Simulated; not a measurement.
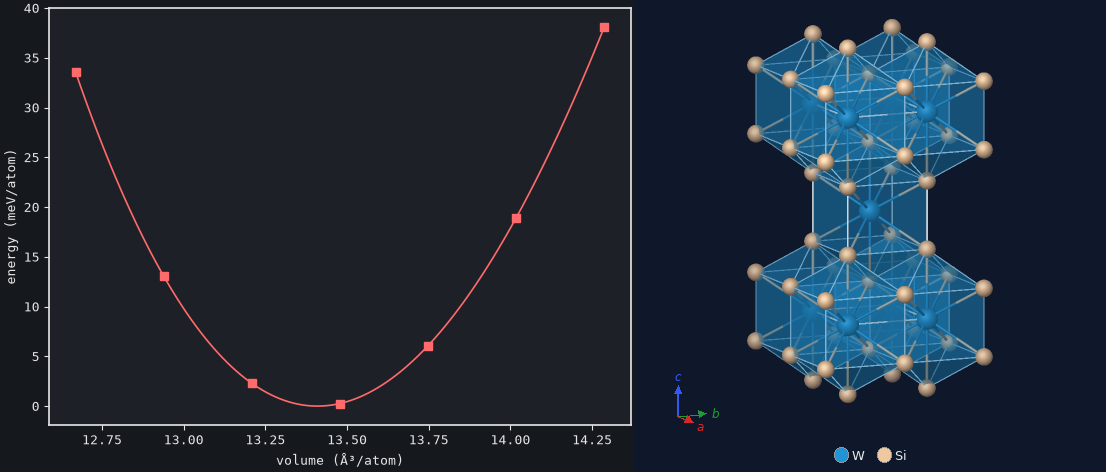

Plotted: energy against volume for Si₂W, space group I4/mmm (No. 139). The conventional cell is drawn beside the plot.

The given structure:
```
W Si
1.0
    -1.60690    1.60690    3.91495
     1.60690   -1.60690    3.91495
     1.60690    1.60690   -3.91495
W Si
1 2
Direct
  0.00000 0.00000 0.00000
  0.66530 0.66530 0.00000
  0.33470 0.33470 0.00000
```

Calculation: plane-wave DFT, no spin polarisation; energies at scaled volumes of the given cell, shape and fractions fixed, counted from the fit's minimum, third-order Birch-Murnaghan fit. Level: r2SCAN.

k mesh 12×12×12; occupations Fermi–Dirac; smearing width 0.05 eV; potentials built-in PAW; wave cutoff 500 eV; density cutoff 2000 eV.

This calculation gives: equilibrium volume 13.41 Å³/atom and bulk modulus 238 GPa.

Now the level changes from r2SCAN to PBE. The second calculation uses wave cutoff 420.0 eV. Predict the effect.

The equilibrium volume rises from 13.41 to 13.67 Å³/atom (+1.9 %) and the bulk modulus falls from 238 to 221 GPa (−7.1 %).

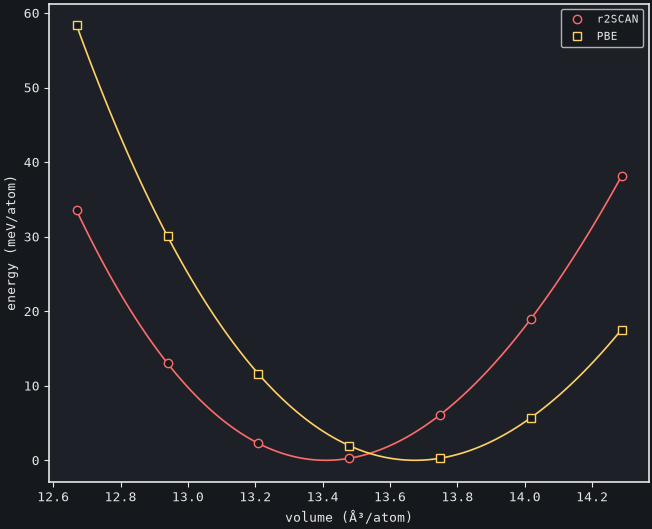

The two results together.

For both, limits of the calculation: the atomic fractions, and in a volume scan the shape, are frozen while scaling, which makes layered, chain and framework solids too stiff.

V0 and the bulk modulus come from third-order Birch–Murnaghan fits.

Wall time of the runs with 3 atoms in the input: PBE single point (7 runs), 1.6 to 3 s each; r2SCAN single point (7 runs), 4.1 to 6.3 s each; PBE equation of state, 15 s; r2SCAN equation of state, 39 s. They ran on 2 threads of Intel Xeon 6975P-C (Granite Rapids). This isn't a like-for-like benchmark. The hosts were shared, so the times are rough. The program was a development build.
